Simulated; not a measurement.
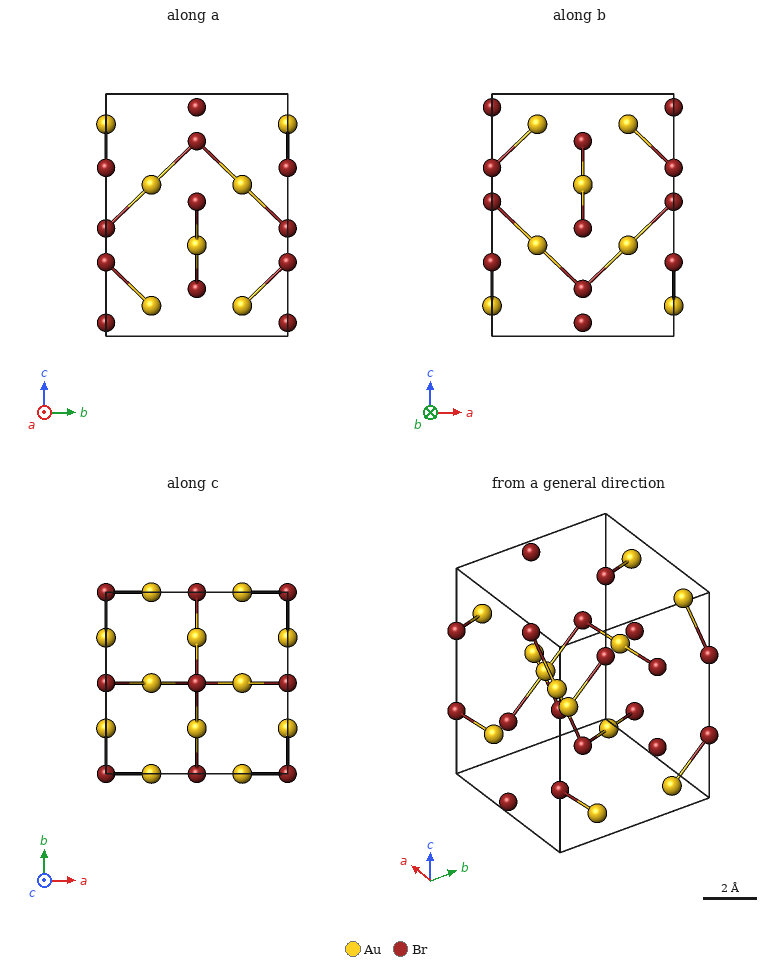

Drawn in the ball-and-stick manner and seen along the a axis, along the b axis, along the c axis and from a general direction. One conventional unit cell is framed, with atoms on its boundary repeated.

Size of the cell: a = 6.94 Å, b = 6.94 Å, c = 9.25 Å, α = 90.00°, β = 90.00°, γ = 90.00°.

The bonds drawn are Au–Br up to 3.03 Å (cut-off distances).

**What ratio of elements does the structure have?**

AuBr. The cell holds 8 Au, 8 Br, counting shared atoms by their share.

**To which atoms is each Br bonded?**

Each Br has two Au in a bent arrangement at about 2.4 Å.

**Which atoms are bonded to Au?**

Two Br in a linear arrangement at about 2.4 Å.

**Is the bonded network molecular, chain-like, layered or three-dimensional?**

The bonds build AuBr chains.

The model was built from a structure as deposited in the Crystallography Open Database. Earlier steps of the study may have refined or changed the cell and positions. It went into a calculation with the program.

Timing: the PBEsol single point behind this (16 atoms in its input) took 12 s of wall time on 4 threads of Arm Neoverse N1, with a peak memory of 1.3 GiB. The host was shared, so the time is rough. The program was a development build.
